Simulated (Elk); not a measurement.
Structure data:

```
Pr
1.0
     4.19474    0.00000    0.00000
     0.00000    4.19474    0.00000
     0.00000    0.00000    4.19474
Pr
2
Cartesian
  0.0000 0.0000 0.0000
  2.0974 2.0974 2.0974
```

Interpret the file: composition, symmetry and coordination.

Answer. The element is praseodymium. It belongs to space group Im-3m (No. 229) and has a body-centred cubic lattice. In terms of structure types, this is body-centred cubic (W type). The cell holds two atoms. Pr is coordinated by eight Pr in a cubic arrangement at 3.63 Å. The bonds build a three-dimensional framework.

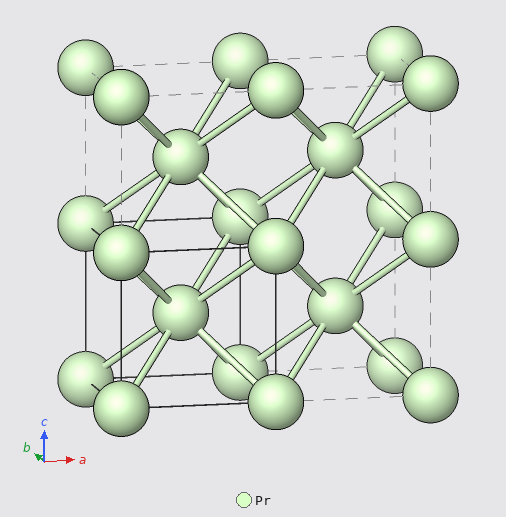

The crystal in a ball-and-stick representation, seen slightly off an axis. The picture spans 2×1×2 cells, one conventional unit cell being drawn with solid lines.

It goes back to a structure listed in the Materials Project. Earlier steps of the study may have refined or changed the cell and positions. It was run through Elk as a DFT input.

Run time: the Elk run behind this took 73 s of wall time on one thread (processor not recorded).
